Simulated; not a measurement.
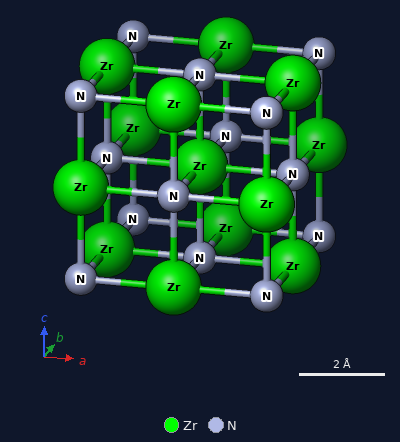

Fig. 1: The input geometry (ball-and-stick view of the cell 4 times as large as that of the calculation, set on its symmetry axes, seen at an oblique angle). Near neighbours in the crystal (not all of them lie inside the picture): Zr has 6 N at 2.30 Å; N has 6 Zr at 2.30 Å.

## Run report: ZrN, band-structure calculation

ZrN (Fm-3m, 2 atoms in the cell), computed with DFT PBEsol, scalar-relativistic, plane waves, PAW, no spin polarisation.

The structure derives from an entry of the Crystallography Open Database.

### What the program printed
```
scf.n_extra_bands = 6 over 9 filled bands (N_el = 17.0): the run solves 15 bands
Engine: dft, x86_64-unknown-linux-gnu
Pseudopotentials: kind: paw
Pseudopotential: Zr, paw, valence charge 12, recommended cutoff 420 eV (normal), Zr.paw
Pseudopotential: N, paw, valence charge 5, recommended cutoff 420 eV (normal), N.paw
Functional definition: PBEsol
  exchange = pbesol_x
  correlation = pbesol_c
Crystal: 2 atoms, lattice volume = 24.251 Å³
Basis set: ecut = 420 eV, 459 PW (Γ), exchange–correlation on 48×48×48 points (8 copies of the dense FFT grid, shifted against one another)
Bands: 15, of which v1, the nominal top of the filled ones, is band 9 counted from 1 (8 counted from 0)
Symmetry: 48 space group operations
Space group: Fm-3m (ITA 225), of the structure as read, at distance tolerance 2.9e-5 Å
k-points: 145 of 4096
Non-local potential: Zr, projectors of the file, l = 0: 3, l = 1: 2, l = 2: 2, l = 3: 2
Non-local potential: N, projectors of the file, l = 0: 2, l = 1: 2, l = 2: 1
PAW form: soft (Blöchl's): semilocal exchange-correlation on the pseudo side does not see the compensation charge
PAW frozen core: Zr, regenerated for the run's functional, and the local potential with it (the file was generated under x = pbe(κ = 0.804, μ = 0.2195149727645171), c = pbe(β = 0.06672455060314922))
PAW frozen core: N, regenerated for the run's functional, and the local potential with it (the file was generated under x = pbe(κ = 0.804, μ = 0.2195149727645171), c = pbe(β = 0.06672455060314922))
PAW one-centre angular grid: Zr, 590 points (default); XC on 64 Gauss nodes
PAW one-centre angular grid: N, 110 points (default); XC on 64 Gauss nodes
Initial density: superposition of atomic densities (neutral atoms: chi_scale 0, normalization atom), corrected by the library's trained network
Initial wavefunctions: pseudopotential atomic-orbital guess
Functional: x = pbesol(κ = 0.804, μ = 0.12345679012345678), c = pbesol(β = 0.046)
SCF iter   1: F=—  HF=-4510.970352 eV  |F-HF|=—  |Δ(HF+E_count)|=         —  Δρ=1.16e-2  dr2=3.31e-2  ethr=1.77e-3  ⟨swp⟩=5.0  Hψ=10266  notcnv=0  defer=1
preconditioner: auto → none  [metal: Δε(μ)=0.012 eV  Ē_g=20.696 eV  σ=0.100 eV  W_gap=0.07  n_scr=8 (ndim 8)  ℏωp=29.2 eV  f_vac=0.000  D(μ)=0.77/eV (n_scr^D=8)  sad-step TF]
SCF iter   2: F=—  HF=-4510.965354 eV  |F-HF|=—  |Δ(HF+E_count)|=   5.00e-3  Δρ=7.15e-3  dr2=1.40e-2  ethr=1.95e-4  ⟨swp⟩=1.0  Hψ=3335  notcnv=0  defer=2
SCF iter   3: F=—  HF=-4510.962228 eV  |F-HF|=—  |Δ(HF+E_count)|=   3.13e-3  Δρ=7.12e-4  dr2=8.18e-5  ethr=8.21e-5  ⟨swp⟩=2.0  Hψ=2386  notcnv=0  defer=2
SCF iter   4: F=—  HF=-4510.962205 eV  |F-HF|=—  |Δ(HF+E_count)|=   2.29e-5  Δρ=9.41e-5  dr2=2.15e-6  ethr=4.81e-7  ⟨swp⟩=2.7  Hψ=3261  notcnv=0  defer=2
iter 5 did not close the SCF: its close was put off for the readings that it lacked (scf_convergence_deferred on its scf_iter line)
SCF iter   5: F=-4510.962204 eV  HF=-4510.962204 eV  |F-HF|=4.47e-9  |Δ(HF+E_count)|=   4.90e-7  Δρ=9.76e-6  dr2=1.16e-8  ethr=1.26e-8  ⟨swp⟩=2.5  Hψ=3035  notcnv=0  defer=2
SCF iter   6: F=-4510.962204 eV  HF=-4510.962204 eV  |F-HF|=2.55e-11  |Δ(HF+E_count)|=   1.34e-9  Δρ=1.09e-6  dr2=9.06e-11  ethr=6.85e-11  ⟨swp⟩=8.0  Hψ=12232  notcnv=0
SCF 1 converged in 6 iterations: F = -4510.962204 eV  dr2 = 9.06e-11
  greatest PAW one-centre occupation: 0.996 electrons in one spin orbital (limit 2), on the Zr atom at site 0 (counted from 0), in its partial waves of l = 0
```

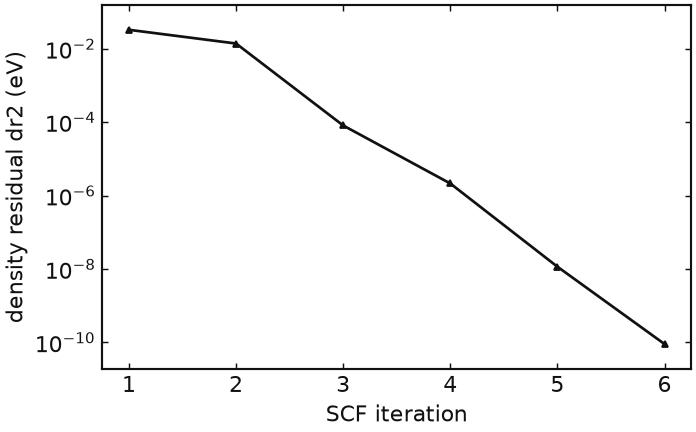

Fig. 2: Convergence of the self-consistent field: density residual dr2 against the SCF iteration. The residual falls at every step.

```
NSCF: frozen V_eff on 86 k-points
NSCF: frozen V_eff on 413 k-points
SCF converged after 6 iterations
Free energy (F): -4510.962204 eV
Harris-Foulkes:  -4510.962204 eV  (|F-HF|=2.55e-11)
Internal energy: -4510.958424 eV  (E = F + TS)
E sigma→0 (E₀):  -4510.960314 eV
Entropy (-TS):   -0.003780 eV (-1.890 meV/atom)
Fermi energy:    17.396166 eV
--- Per-component energies (eV) ---
  E_band       = -29.534378
  E_kinetic    = 466.122928
  E_local      = -626.719829  (includes V_loc(G=0)·N_el)
  E_nonlocal   = 124.826247
  E_hartree    = 187.526025
  E_xc         = -222.197027
  E_vxc        = -269.319895  (∫ρ·V_xc dr)
  E_paw        = -3021.649198  (= ΣΔE_a)
  E_vpaw       = -99.496035  (= ΣTr[D̂ρ^β])
  E_aug_tail   = 0.000114  (compensation charges beyond the density's cutoff)
  E_ewald      = -1419.061504
  E_core_change = 0.193819  (= ΣΔE_core)
  E_smearing   = -0.003780  (= −TS)
  E_closure    = -0.000000  (closes the sum)
  Σ components = -4510.962204   (vs F -4510.962204, Δ=0.00e0)
--- Forces (eV/Å), atoms counted from 1 ---
  atom   1  Zr     0.00000000    -0.00000000    -0.00000000
  atom   2  N     -0.00000000     0.00000000     0.00000000
  max |Σ_I F_I| component: 4.14e-29 eV/Å
--- Stress (GPa, compression-positive) ---
       -7.080215       0.000000       0.000000
        0.000000      -7.080215       0.000000
        0.000000      -0.000000      -7.080215
  P = ⅓ Tr σ = -7.0802 GPa (-70.802 kbar)
--- Band table (eV; the first three rows and the last of 145) ---
  k-point 0: bands = ["-32.0610", "-9.7147", "-9.7147", "-9.7147", "1.2215", "14.7852", "14.7852", "14.7852", "16.9918", "16.9918", "16.9918", "18.9641", "18.9641", "20.1983", "26.4895"]
  k-point 1: bands = ["-32.0558", "-9.7639", "-9.7183", "-9.7183", "1.3018", "14.4318", "14.5460", "14.5460", "17.1141", "17.1141", "17.1175", "19.2604", "19.2604", "20.4374", "26.7545"]
  k-point 2: bands = ["-32.0408", "-9.9013", "-9.7285", "-9.7285", "1.5306", "13.6370", "14.0086", "14.0086", "17.3536", "17.4283", "17.4283", "20.0156", "20.0156", "21.0569", "27.4912"]
  k-point 144: bands = ["-31.8757", "-10.3583", "-10.3583", "-10.1320", "2.3728", "11.9957", "12.6727", "12.6727", "18.4221", "18.4221", "21.9456", "22.0046", "23.2828", "28.7011", "29.2083"]
--- Löwdin populations: 2 sites ---
  site symbol       q [e]
     0     Zr     11.2425
     1      N      5.6913
  spilling = 0.003893 (of n_electrons = 17.000000)
--- Bader charges: 2 sites ---
  site symbol  charge [e]  shift [e]
     0     Zr      1.8734     0.0011
     1      N     -1.8734     0.0011
  estimated error of the sums over rays = 5.3e-4 e
```

### File bader_charges.tsv
```
# site	symbol	x_ang	y_ang	z_ang	partial_charge_e	electrons	volume_ang3	relative_density_drop	shared_charge_e	partial_wave_shift_e
# quadrature_error_electrons = 5.3e-4
0	Zr	2.2974	2.2974	2.2974	1.87337	38.12663	11.84	-	1.87337	0.00107
1	N	0.0000	0.0000	0.0000	-1.87337	8.87337	12.41	-	-1.87337	0.00107
```

### File populations.tsv
```
# site	symbol	l	j	q
# orbitals = lowdin
# n_electrons = 17.000000
# spilling = 0.003893
0	Zr	0_4S	-	1.930808
0	Zr	0_5S	-	0.438539
0	Zr	1_4P	-	5.978929
0	Zr	2_4D	-	2.894197
1	N	0_2S	-	1.500239
1	N	1_2P	-	4.191102
```

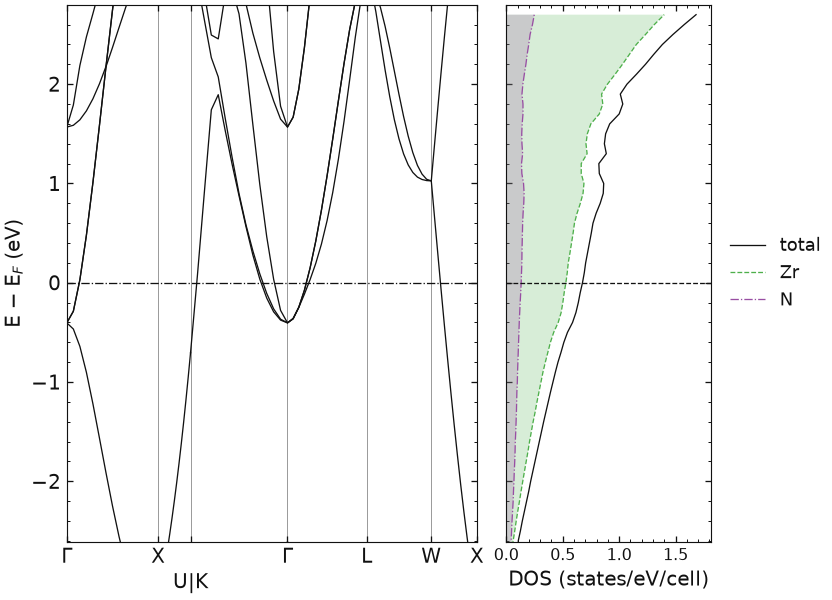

Fig. 3: Band structure along Γ–X–U|K–Γ–L–W–X and density of states (projected on Löwdin-orthogonalised atomic shells), with energies from the Fermi level. Bands cross the Fermi level: a metal at this level of theory.

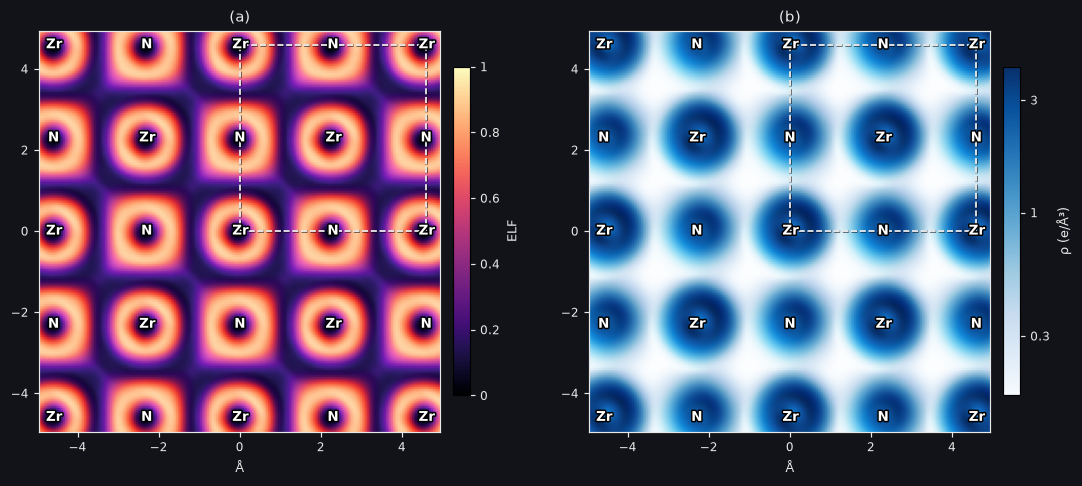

Fig. 4: (a) ELF; (b) valence charge density (pseudo) on the (100) plane of the conventional cell. The plane passes through Zr and N nuclei. Zr–N (2.30 Å): ρ is about 0.45 e/Å³ halfway; the ELF peaks at about 0.80 in the valence shell of N, 0.7 Å from its nucleus, and drops to about 0.15 between the two atoms; a polar contact without a shared pair, in a metal. Away from the nuclei the density in this plane falls to 0.17 e/Å³ at its lowest. The strong features right at Zr lie inside the PAW spheres (semicore, d or f shells) and say nothing about bonding. The fields are those of the smooth PAW valence density.

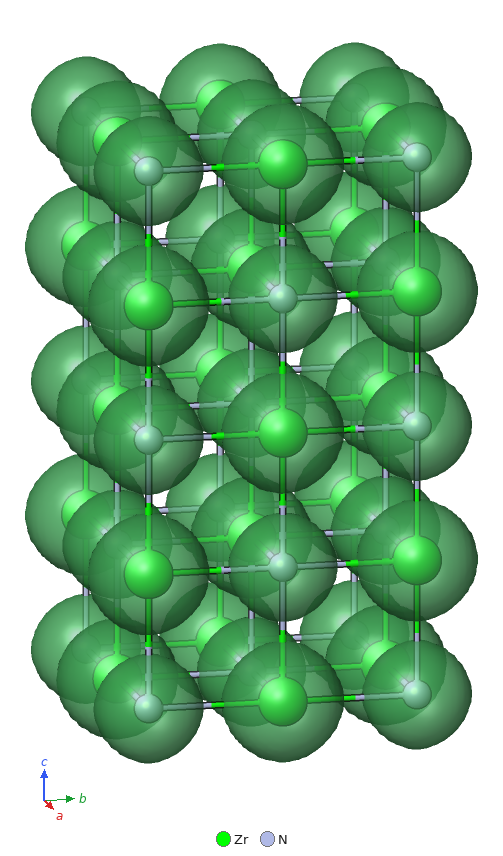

Fig. 5: Isosurface of the valence charge density (pseudo) at 0.6 e/Å³ (green), seen slightly off an axis. Sticks mark near contacts. The outline is the cell set on symmetry axes. At this value the density breaks into separate islands; it holds about 70 % of the electrons treated as valence (semicore included). It is pinched off along the Zr–N (2.30 Å) contacts. On the grid the lowest density along these lines, outside the cores, is 0.45 e/Å³ (Zr–N, 2.30 Å).

This output came from the following input.

### The input
```yaml
crystal:
  lattice:
    - [0.0, 2.2973735941, 2.2973735941]
    - [2.2973735941, 0.0, 2.2973735941]
    - [2.2973735941, 2.2973735941, 0.0]
  atoms:
    - { symbol: Zr, position: [0.5, 0.5, 0.5] }
    - { symbol: "N", position: [0.0, 0.0, 0.0] }
basis:
  ecutwfc: 420
kpoints:
  mp_grid: { grid: [16, 16, 16] }
  band_path:
    path:
      - [[0.0, 0.0, 0.0], [0.5, 0.0, 0.5], [0.625, 0.25, 0.625]]
      - [[0.375, 0.375, 0.75], [0.0, 0.0, 0.0], [0.5, 0.5, 0.5], [0.5, 0.25, 0.75], [0.5, 0.0, 0.5]]
    npoints: 14
hamiltonian:
  xc: pbesol
scf:
  occupations: { method: gaussian, width: 0.1 }
  n_extra_bands: 6
output:
  forces: true
  stress: true
  eigenvalues: true
  populations: true
  dos: { projected: true, de: 0.02, nscf_kmesh: { grid: [24, 24, 24] } }
  bader: true
  write_density: true
  write_potential: true
  elf: true
  volumetric_format: npy
```

Command:
```bash
dft run input.yaml --threads 1 --pin off --max-ram 2560MiB --backend cpu --events-out ev --progress --plain --runs-dir out
```

### Summary

| quantity | value |
| --- | --- |
| outcome | converged |
| space group (tolerance 0.01 Å) | Fm-3m (225) |
| electrons treated | 17 |
| free energy | −4510.9622 eV |
| Fermi energy | 17.396 eV |
| gap on the k-point mesh | none (metallic) |
| pressure | −7.08 GPa |
| largest force (length of the vector) | under 0.001 eV/Å |
| hardware | 1 thread of Intel Xeon @ 2.50GHz (Skylake/Cascade Lake), 192 GiB of memory available, shared host |
| wall time | 24 s |
| peak memory | 0.41 GiB |

### Remarks

The cell holds an odd number of electrons but the run has no spin polarisation. The cell is under a tension of 7.1 GPa at this level, so it is not at its volume of zero pressure.
